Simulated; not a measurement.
**MoSi$_{2}$: single-point calculation**

System: MoSi$_{2}$ (9 atoms in the cell).
Method: DFT r2SCAN, scalar-relativistic, plane waves, PAW, no spin polarisation.

The structure derives from a Materials Project entry. It belongs to a series of runs on one base structure; here: strain -0.030 along x and y, -0.030 along z, atoms carried along. Figures and captions count atoms from 1; the log counts them from 0 in places.

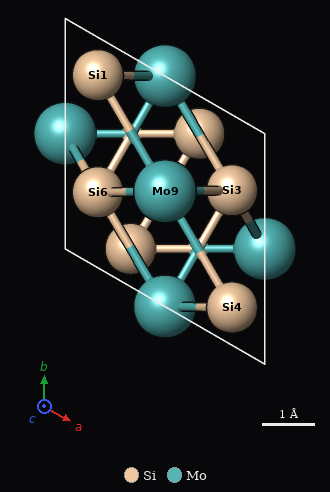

Figure 1. The structure (ball-and-stick view of the cell of the calculation, along the c axis; atoms are numbered from 1 in the order of the input). An atom can appear more than once, as a periodic image.

### Results in brief

- outcome: converged
- space group (tolerance 0.01 Å): P6₂22 (180)
- electrons treated: 66
- free energy: −18740.4136 eV
- Fermi energy: 18.562 eV
- gap on the k-point mesh: 0.09 eV
- pressure: 24.82 GPa
- largest force (length of the vector): 0.033 eV/Å
- hardware: 2 threads of Intel Xeon @ 2.50GHz (Skylake/Cascade Lake), 189 GiB of memory available, shared host
- wall time: 72 s (CPU time 2.4 min)
- peak memory: 0.78 GiB

The cell is under a pressure of 25 GPa at this level, so it is not at its volume of zero pressure.

### The input
```yaml
crystal:
  lattice:
    - [4.4464576261, 0.0, 0.0]
    - [-2.2232288131, 3.850745261, 0.0]
    - [0.0, 0.0, 6.379536128]
  atoms:
    - { symbol: Si, position: [0.163860372, 0.836139628, 0.8333333333] }
    - { symbol: Si, position: [0.327720744, 0.163860372, 0.1666666667] }
    - { symbol: Si, position: [0.836139628, 0.672279256, 0.5] }
    - { symbol: Si, position: [0.836139628, 0.163860372, 0.8333333333] }
    - { symbol: Si, position: [0.672279256, 0.836139628, 0.1666666667] }
    - { symbol: Si, position: [0.163860372, 0.327720744, 0.5] }
    - { symbol: Mo, position: [0.5, 0.0, 0.5] }
    - { symbol: Mo, position: [0.0, 0.5, 0.1666666667] }
    - { symbol: Mo, position: [0.5, 0.5, 0.8333333333] }
basis:
  ecutwfc: 500
kpoints:
  mp_grid: { grid: [12, 12, 6] }
hamiltonian:
  xc: r2scan
scf:
  occupations: { method: gaussian, width: 0.03 }
output:
  forces: true
  stress: true
  eigenvalues: true
  write_density: true
  write_potential: true
  elf: true
  volumetric_format: npy
```

Command:
```bash
dft run input.yaml --threads 2 --pin off --max-ram 5120MiB --backend cpu --events-out ev --progress --plain --runs-dir out
```

### What the program printed
```
Engine: dft, x86_64-unknown-linux-gnu
Pseudopotentials: kind: paw
Pseudopotential: Si, paw, valence charge 4, recommended cutoff 500 eV (meta_gga), Si.paw
Pseudopotential: Mo, paw, valence charge 14, recommended cutoff 500 eV (meta_gga), Mo.paw
Functional definition: r2SCAN
  parameter k0 = 0.174
  parameter k1 = 0.065
  parameter a1 = 4.9479
  exchange = r2scan_x(k0 = k0, k1 = k1, a1 = a1)
  correlation = r2scan_c
Crystal: 9 atoms, lattice volume = 109.232 Å³
Basis set: ecut = 500 eV, 2753 PW (Γ), exchange–correlation on 144×144×192 points (64 copies of the dense FFT grid, shifted against one another)
Bands: 42, of which v1, the nominal top of the filled ones, is band 33 counted from 1 (32 counted from 0)
Symmetry: 12 space group operations
Space group: P6222 (ITA 180), of the structure as read, at distance tolerance 4.8e-5 Å
k-points: 76 of 864 (time reversal used)
Non-local potential: Si, projectors of the file, l = 0: 2, l = 1: 2, l = 2: 2
Non-local potential: Mo, projectors of the file, l = 0: 3, l = 1: 2, l = 2: 2, l = 3: 1
PAW form: soft (Blöchl's): semilocal exchange-correlation on the pseudo side does not see the compensation charge
PAW frozen core: Si, regenerated for the run's functional (the file was generated under x = pbe(κ = 0.804, μ = 0.2195149727645171), c = pbe(β = 0.06672455060314922))
PAW frozen core: Mo, regenerated for the run's functional (the file was generated under x = pbe(κ = 0.804, μ = 0.2195149727645171), c = pbe(β = 0.06672455060314922))
PAW one-centre angular grid: Si, 302 points (default); XC on 160 Gauss nodes
PAW one-centre angular grid: Mo, 590 points (default); XC on 160 Gauss nodes
Initial density: superposition of atomic densities (neutral atoms: chi_scale 0, normalization atom), corrected by the library's trained network
Initial wavefunctions: pseudopotential atomic-orbital guess
Functional: x = r2scan, c = r2scan; τ floored in thin density (d = 2e-4 eV/Å³)
SCF iter   1: F=—  HF=-18740.281493 eV  |F-HF|=—  |Δ(HF+E_count)|=         —  Δρ=1.02e-2  dr2=8.15e-2  dr2_τ=1.56e-1  ethr=1.77e-3  ⟨swp⟩=7.6  Hψ=14540  notcnv=0  defer=7
preconditioner: auto → Resta (q_TF=auto, 2.509 Å⁻¹)  ε∞=8.7  [insulator: Δε(μ)=0.063 eV  Ē_g=8.302 eV  σ=0.030 eV  W_gap=0.86  n_scr=22 (ndim 8)  ℏωp=23.0 eV  f_vac=0.000  D(μ)=0.09/eV (n_scr^D=0)  ε∞_Penn≈8.7]
SCF iter   2: F=—  HF=-18740.412767 eV  |F-HF|=—  |Δ(HF+E_count)|=   1.31e-1  Δρ=6.31e-3  dr2=2.32e-2  dr2_τ=1.67e-3  ethr=1.23e-4  ⟨swp⟩=2.1  Hψ=5861  notcnv=0  defer=229
SCF iter   3: F=—  HF=-18740.413934 eV  |F-HF|=—  |Δ(HF+E_count)|=   1.17e-3  Δρ=1.93e-3  dr2=4.10e-3  dr2_τ=9.04e-4  ethr=3.52e-5  ⟨swp⟩=3.0  Hψ=5739  notcnv=0  defer=229
SCF iter   4: F=—  HF=-18740.413546 eV  |F-HF|=—  |Δ(HF+E_count)|=   3.88e-4  Δρ=2.67e-4  dr2=4.02e-5  dr2_τ=6.55e-6  ethr=6.21e-6  ⟨swp⟩=2.0  Hψ=4185  notcnv=0  defer=229
SCF iter   5: F=—  HF=-18740.413557 eV  |F-HF|=—  |Δ(HF+E_count)|=   1.08e-5  Δρ=5.59e-5  dr2=2.87e-6  dr2_τ=1.39e-7  ethr=6.08e-8  ⟨swp⟩=2.0  Hψ=5176  notcnv=0  defer=229
SCF iter   6: F=—  HF=-18740.413558 eV  |F-HF|=—  |Δ(HF+E_count)|=   4.26e-7  Δρ=1.22e-5  dr2=1.94e-7  dr2_τ=8.37e-9  ethr=4.35e-9  ⟨swp⟩=2.4  Hψ=5290  notcnv=0  defer=229
SCF iter   7: F=-18740.413558 eV  HF=-18740.413558 eV  |F-HF|=4.48e-9  |Δ(HF+E_count)|=   5.20e-8  Δρ=2.06e-6  dr2=3.66e-9  dr2_τ=7.61e-11  ethr=1.52e-10  ⟨swp⟩=13.9  Hψ=21330  notcnv=0
SCF 1 converged in 7 iterations: F = -18740.413558 eV  dr2 = 3.66e-9
  greatest PAW one-centre occupation: 0.997 electrons in one spin orbital (limit 2), on the Mo atom at site 8 (counted from 0), in its partial waves of l = 0
SCF converged after 7 iterations
Free energy (F): -18740.413558 eV
Harris-Foulkes:  -18740.413558 eV  (|F-HF|=4.48e-9)
Internal energy: -18740.413544 eV  (E = F + TS)
E sigma→0 (E₀):  -18740.413551 eV
Entropy (-TS):   -0.000013 eV (-0.001 meV/atom)
Fermi energy:    18.561535 eV
--- Per-component energies (eV) ---
  E_band       = -66.460053
  E_kinetic    = 1622.859192
  E_local      = -3221.513110  (includes V_loc(G=0)·N_el)
  E_nonlocal   = 576.513610
  E_hartree    = 1224.285409
  E_xc         = -869.191497
  E_vxc        = -1105.768886  (∫ρ·V_xc dr)
  E_paw        = -12771.760381  (= ΣΔE_a)
  E_vpaw       = -452.759341  (= ΣTr[D̂ρ^β])
  E_aug_tail   = 0.000025  (compensation charges beyond the density's cutoff)
  E_vtau       = 65.636898  (kinetic-family band-sum trace: ∫τ·v_τ [+ j·A + Jᵃ·Aᵃ] dr)
  E_ewald      = -5300.484583
  E_core_change = -1.122209  (= ΣΔE_core)
  E_smearing   = -0.000013  (= −TS)
  E_closure    = -0.000000  (closes the sum)
  Σ components = -18740.413558   (vs F -18740.413558, Δ=0.00e0)
--- Forces (eV/Å), atoms counted from 1 ---
  atom   1  Si    -0.02862188     0.01652485    -0.00000000
  atom   2  Si    -0.02862188    -0.01652485     0.00000000
  atom   3  Si    -0.00000000     0.03304970     0.00000000
  atom   4  Si     0.02862188    -0.01652485    -0.00000000
  atom   5  Si     0.02862188     0.01652485     0.00000000
  atom   6  Si     0.00000000    -0.03304970     0.00000000
  atom   7  Mo    -0.00000000    -0.00000000    -0.00000000
  atom   8  Mo    -0.00000000     0.00000000     0.00000000
  atom   9  Mo     0.00000000     0.00000000     0.00000000
  max |Σ_I F_I| component: 1.34e-16 eV/Å
--- Stress (GPa, compression-positive) ---
       24.142495      -0.000000       0.000000
        0.000000      24.142495       0.000000
        0.000000      -0.000000      26.190010
  P = ⅓ Tr σ = 24.8250 GPa (248.250 kbar)
--- Band table (eV; the first three rows and the last of 76) ---
  k-point 0: bands = ["-44.5043", "-44.4520", "-44.4520", "-18.1262", "-18.1224", "-18.1224", "-18.0897", "-18.0897", "-17.9546", "-17.8875", "-17.8875", "-17.8610", "2.8703", "6.3395", "6.3395", "10.0256", "10.8936", "10.8936", "12.0956", "12.0956", "12.7462", "12.7812", "12.7812", "13.1990", "14.2652", "14.2652", "14.7787", "14.7787", "15.0880", "15.0880", "15.4487", "16.1722", "17.4640", "21.0188", "21.3430", "21.3430", "21.3658", "21.4832", "21.4832", "22.0157", "22.2477", "22.2477"]
  k-point 1: bands = ["-44.5021", "-44.4633", "-44.4429", "-18.1634", "-18.1200", "-18.1010", "-18.0784", "-18.0699", "-17.9569", "-17.9223", "-17.8725", "-17.8566", "2.9886", "5.4523", "7.2117", "10.1193", "10.7197", "11.2184", "11.7892", "11.9443", "12.4735", "12.6534", "12.7858", "12.9132", "14.5621", "14.5788", "14.5943", "15.0119", "15.1453", "15.2118", "15.5880", "16.2255", "17.7410", "20.8045", "21.1822", "21.3475", "21.3879", "21.3890", "21.6935", "21.8112", "21.8419", "22.3272"]
  k-point 2: bands = ["-44.4960", "-44.4753", "-44.4369", "-18.1895", "-18.1089", "-18.1034", "-18.0740", "-18.0115", "-17.9620", "-17.9512", "-17.9053", "-17.8357", "3.3360", "4.6137", "8.0129", "10.3821", "10.5581", "10.7673", "11.5938", "12.0504", "12.2747", "12.3301", "12.8253", "12.8867", "14.2913", "14.4275", "14.6068", "14.7540", "15.5317", "16.0195", "16.1749", "16.4056", "18.0850", "20.7312", "21.1573", "21.3459", "21.4102", "21.4273", "21.4699", "21.7917", "21.8007", "21.8014"]
  k-point 75: bands = ["-44.4856", "-44.4605", "-44.4605", "-18.1978", "-18.1746", "-18.1746", "-18.0397", "-18.0397", "-17.9953", "-17.8834", "-17.8834", "-17.8246", "6.2796", "6.2796", "6.6363", "7.8059", "7.8059", "9.2845", "11.5061", "11.8104", "11.8104", "13.0222", "14.1079", "14.1079", "14.7255", "14.7255", "14.8096", "14.8675", "16.3125", "16.3125", "16.7387", "16.7387", "17.8348", "19.3613", "19.8876", "19.8876", "20.4557", "20.4557", "20.8610", "21.3244", "21.3244", "22.3120"]
```

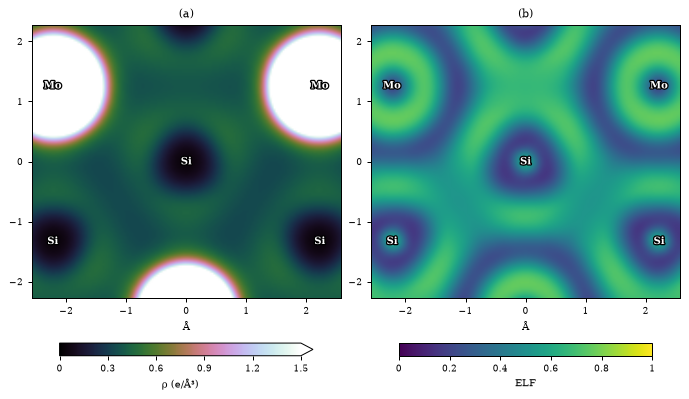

Figure 2. (a) valence electron density; (b) ELF on the (001) plane of the conventional cell. The section cuts through Si and Mo sites. Si–Mo (2.56 Å): the density is about 0.44 e/Å³ at the midpoint; the ELF is about 0.40 at the midpoint. Si–Si (2.59 Å): ρ is about 0.34 e/Å³ halfway, a local maximum along the line; the ELF is about 0.50 at the midpoint. Away from the nuclei the density in this plane falls to 0.33 e/Å³ at its lowest. The strong features right at Mo lie inside the PAW spheres (semicore, d or f shells) and say nothing about bonding. The fields are those of the smooth PAW valence density.

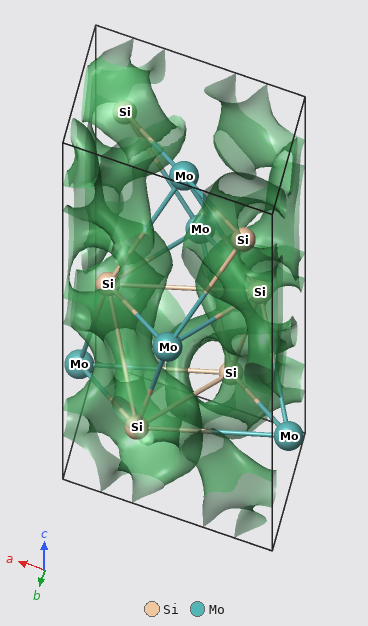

Figure 3. Isosurface of the ELF at 0.6 (green), seen at an oblique angle. Only the valence region is drawn (cores and ρ < 0.01 e/Å³ removed). Sticks mark near contacts. The outline is the cell set on symmetry axes. Along the contacts the grid gives the following. Si–Si (2.47 Å): the ELF peaks at about 0.70 between the atoms. Si–Mo (2.49 Å): the ELF is about 0.40 at the midpoint.
